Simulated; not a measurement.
The calculation's input:

```
crystal:
  lattice:
    - [3.1261704254, 0.0, 0.0]
    - [-1.5630852127, 2.707343005, 0.0]
    - [0.0, 0.0, 12.1574390416]
  atoms:
    - { symbol: Mo, position: [0.6666666667, 0.3333333333, 0.75] }
    - { symbol: Mo, position: [0.3333333333, 0.6666666667, 0.25] }
    - { symbol: S, position: [0.6666666667, 0.3333333333, 0.377] }
    - { symbol: S, position: [0.3333333333, 0.6666666667, 0.877] }
    - { symbol: S, position: [0.6666666667, 0.3333333333, 0.123] }
    - { symbol: S, position: [0.3333333333, 0.6666666667, 0.623] }
hamiltonian:
  xc: pbe
  pseudopotentials: { kind: paw }
  dispersion: d4
kpoints:
  mp_grid: { grid: [10, 10, 3] }
scf:
  occupations: { method: fermi_dirac, width: 0.05 }
output:
  forces: true
  stress: true
  eigenvalues: true
  write_density: true
  write_potential: true
  elf: true
  volumetric_format: npy
```

Command:

```sh
dft run input.yaml --threads 2 --pin off --max-ram 5120MiB --backend cpu --events-out ev --progress --plain --runs-dir out
```

Below, planes, directions and counts refer to the conventional cell (a = 3.13 Å, b = 3.13 Å, c = 12.16 Å, α = 90.00°, β = 90.00°, γ = 120.00°).

Space group P6₃/mmc; not relaxed (largest force 0.6 eV/Å); computed pressure about 5 GPa in this cell.

These are results of Kohn-Sham DFT of a periodic cell, PBE with D4, built-in PAW, not measurements.

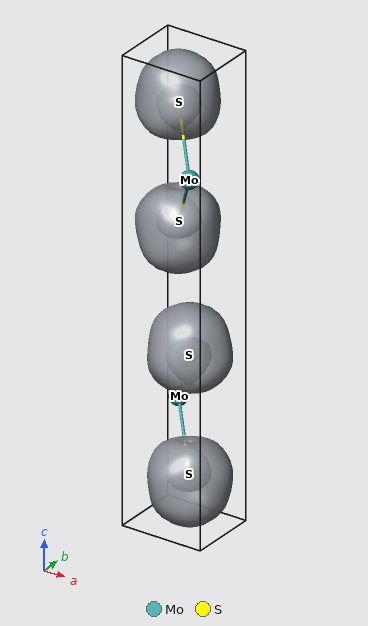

MoS$_{2}$. Isosurface of the ELF at 0.7 (grey), seen slightly off an axis. Only the valence region is drawn (cores and ρ < 0.01 e/Å³ removed). Sticks mark near contacts.

In a PAW calculation such maps are meaningful between the atoms, not at the nuclei.

Where are the electrons localised?

Answer. The surface consists of four regions wrapped around S (the valence shell of each), counted in one cell of 6 atoms. Any copies at cell faces, edges or corners count once. Along the contacts the grid gives the following. Mo–S (2.38 Å): the ELF peaks at about 0.85 in the valence shell of S, 0.8 Å from its nucleus, and is about 0.45 at the midpoint.

The PBE+D4 single point behind this (6 atoms in its input) took 3.6 s (wall time) on 2 threads of Arm Neoverse V1, with a peak memory of 0.4 GiB. The host was shared, and the program was a development build.
